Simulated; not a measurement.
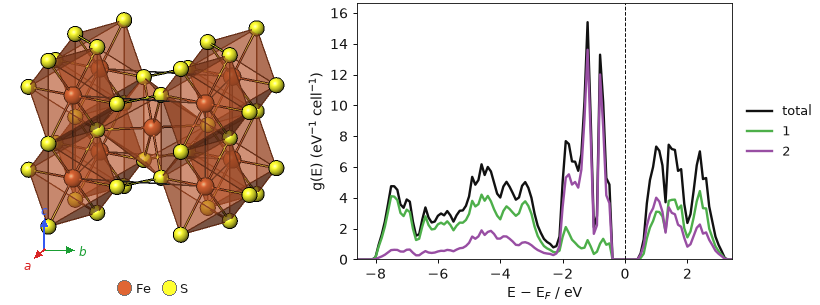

Density of states, beside the structure. Energies are counted from the Fermi level. The partial curves are projected on Löwdin-orthogonalised atomic shells.

The material is FeS2, space group Pnnm, 6 atoms in the cell, FeS2 type.

Method: DFT PBE, spin-orbit coupling, plane waves, PAW, 6×4×8 k mesh, 420 eV cutoff.

Question: Assign each number in the legend. The candidates: Fe, S.

Answer: 1 is S; 2 is Fe.

Question: Metal or insulator, going by the density of states?

Answer: There is a gap; over the k points computed it is 0.84 eV.

Some starting moments didn't survive the run.

Run time: the run behind this (3 SCF iterations) took 3.4 min (wall time) on 4 threads of Arm Neoverse V2. Shared host; development build.
